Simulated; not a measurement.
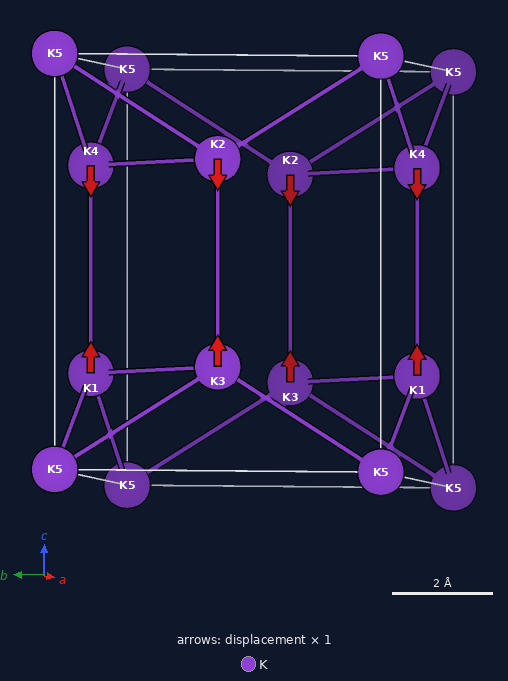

This is a relaxation of a crystal of K (set up in Cmmm). The starting structure is drawn; red arrows show the displacements (the part carried along by the change of the cell is left out), at their true length.

Style: ball-and-stick. Shown: the cell of the calculation, from a free direction.

Theory: DFT PBE, scalar-relativistic, plane waves, PAW.

Input file:
```yaml
crystal:
  lattice:
    - [3.701, -5.524, 0.0]
    - [3.701, 5.524, 0.0]
    - [0.0, 0.0, 8.367]
  atoms:
    - { symbol: K, position: [0.5, 0.0, 0.25] }
    - { symbol: K, position: [0.0, 0.5, 0.75] }
    - { symbol: K, position: [0.0, 0.5, 0.25] }
    - { symbol: K, position: [0.5, 0.0, 0.75] }
    - { symbol: K, position: [0.0, 0.0, 0.0] }
basis:
  ecutwfc: 420
kpoints:
  mp_grid: { grid: [6, 6, 4] }
hamiltonian:
  xc: pbe
scf:
  occupations: { method: gaussian, width: 0.1 }
output:
  forces: true
  stress: true
  eigenvalues: true
relax:
  adjacent_minimum: "off"
  f_tol: 0.005
  max_steps: 80
  cell: { stress_tol: 0.05 }
```

Command:
```bash
dft run input.yaml --threads 1 --pin off --max-ram 2560MiB --backend cpu --events-out ev --progress --plain --runs-dir out
```

> Describe the change and its energy.

After 17 accepted moves (20 points after the start) the energy has fallen by 170 meV per atom. Largest force component: 0.24 eV/Å at the start, 0.001 eV/Å at the end. The pressure goes from 1.40 to 0.00 GPa. The line search rejected the trial step at point 9 of the run, counted from 0. At 2 points the geometry stayed and the basis and grid were re-selected for the new cell (energy shift of 7.7 meV per atom at most each time). The largest moves relative to the cell, 0.66 Å, are those of K1, K2, K3 and K4. K1 goes along +c. The volume changes by +23.6 %, with a = b 6.649 → 6.122 Å (−7.9 %), c 8.367 → 11.281 Å (+34.8 %), γ 112.4° → 89.9°. Some distances before and after: K1–K3 5.524 → 4.325 Å, K1–K5 3.928 → 4.637 Å, K1–K3 (another image) 3.701 → 4.332 Å, K1–K4 4.183 → 4.314 Å. Among the angles between lasting bonds that change: K5–K1–K5 115.6° → 82.6°, K4–K1–K5 122.2° → 138.7°. The space group, which depends on the tolerance, stays Cmmm (No. 65). Cost: 7.8 min on 1 thread of Arm Neoverse V1 (shared host), peak memory 0.69 GiB.
